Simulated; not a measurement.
**TiO: density, localisation and related maps**

Input file:

```
crystal:
  lattice:
    - [4.989087772, 0.0, 0.0]
    - [-2.494543886, 4.3206767523, 0.0]
    - [0.0, 0.0, 2.87331344]
  atoms:
    - { symbol: Ti, position: [0.66666667, 0.33333333, 0.5] }
    - { symbol: Ti, position: [0.33333333, 0.66666667, 0.5] }
    - { symbol: Ti, position: [0.0, 0.0, 0.0] }
    - { symbol: O, position: [0.60555924, 0.60555924, 0.0] }
    - { symbol: O, position: [0.39444076, 0.0, 0.0] }
    - { symbol: O, position: [0.0, 0.39444076, 0.0] }
basis:
  ecutwfc: 420
kpoints:
  mp_grid: { grid: [12, 12, 12] }
hamiltonian:
  xc: pbe
scf:
  occupations: { method: gaussian, width: 0.1 }
output:
  forces: true
  stress: true
  eigenvalues: true
  write_density: true
  write_potential: true
  elf: true
  volumetric_format: npy
relax:
  adjacent_minimum: "off"
  f_tol: 0.005
  max_steps: 80
  cell: { stress_tol: 0.05 }
```

Run with:

```sh
dft run input.yaml --threads 1 --pin off --max-ram 2560MiB --backend cpu --events-out ev --progress --plain --runs-dir out
```

Below, planes, directions and counts refer to the conventional cell (a = 5.02 Å, b = 5.02 Å, c = 2.87 Å, α = 90.00°, β = 90.00°, γ = 120.00°).

The fields are those of the relaxed geometry.

Space group P-62m; a cell that goes back to a database of computed crystals (as listed there, or changed since), not necessarily the ambient phase; computed without spin polarisation.

Method: DFT PBE, scalar-relativistic, plane waves, PAW.

Core electrons are frozen (PAW), and the valence fields are smoothed inside the atomic spheres.

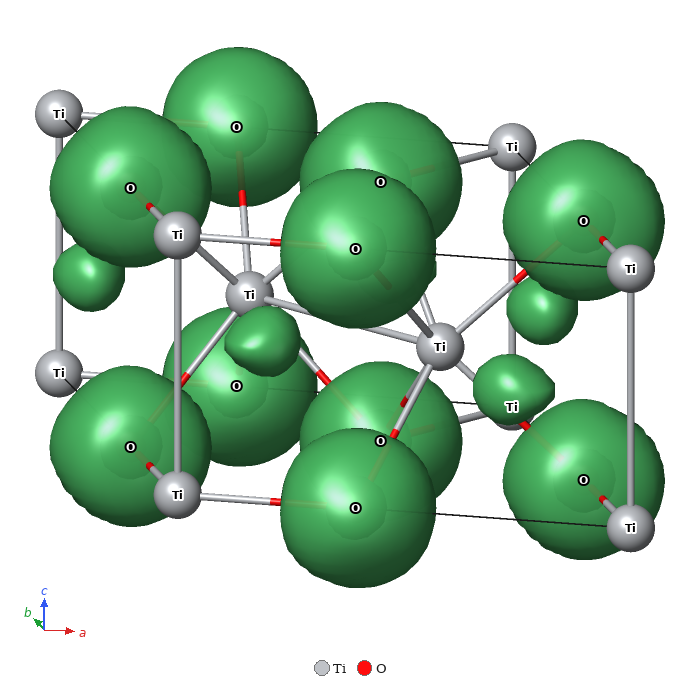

Figure 1. Isosurface of the electron localisation function at 0.65 (green), seen slightly off an axis. Core shells and regions of very low density are left out. Sticks mark near contacts.

> Describe the localisation domains.

The surface consists of three regions wrapped around O (the valence shell of each) and three pockets between the atoms, centred on no nucleus (multi-centre or interstitial), counted in one cell of 6 atoms. Any copies at cell faces, edges or corners count once. Profiles from the grid: Ti–O (1.97 Å): the ELF peaks at about 0.85 in the valence shell of O, 0.6 Å from its nucleus, and is about 0.20 at the midpoint: no shared electron pair shows on this line. Ti–Ti (2.87 Å): the ELF is about 0.10 at the midpoint (no localised pair shows between them).

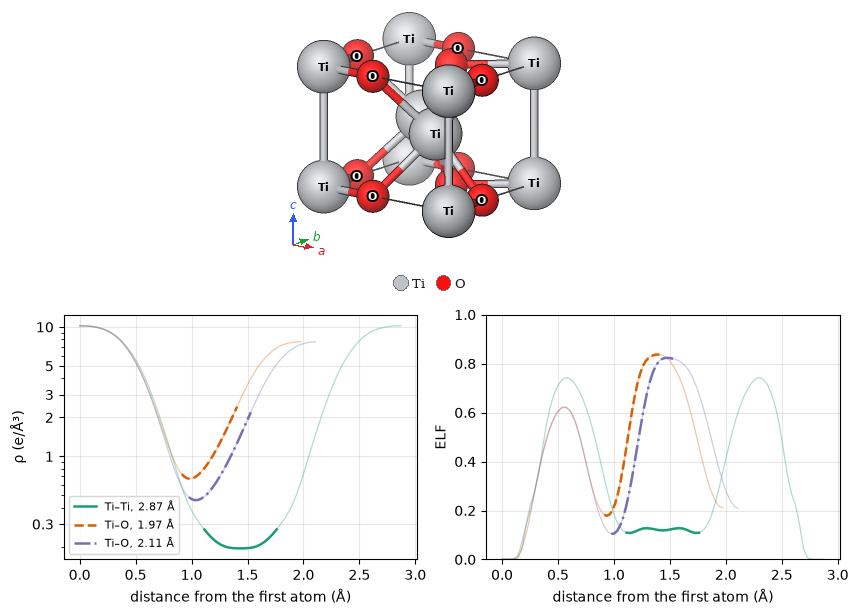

Figure 2. Valence pseudo-density and electron localisation function along straight lines between neighbouring atoms. Thin, pale parts lie inside the atomic spheres. The structure is drawn too.

> What can be read from the curves?

Ti–Ti (2.87 Å): ρ is about 0.19 e/Å³ halfway; the ELF is about 0.10 at the midpoint; no shared electron pair shows on this line.
Ti–O (1.97 Å): ρ is about 0.67 e/Å³ halfway; the ELF peaks at about 0.85 in the valence shell of O, 0.6 Å from its nucleus, and is about 0.20 at the midpoint (no localised pair shows between them).
Ti–O (2.11 Å): the density is about 0.46 e/Å³ at the midpoint; the ELF peaks at about 0.80 in the valence shell of O, 0.6 Å from its nucleus, and is about 0.15 at the midpoint: no localised pair shows between them.

> Metal or insulator at this level of theory?

It has no gap at the Fermi level in this calculation; for some compounds with open d or f shells that is a failure of the functional, or of the magnetic order tried, and not a property.
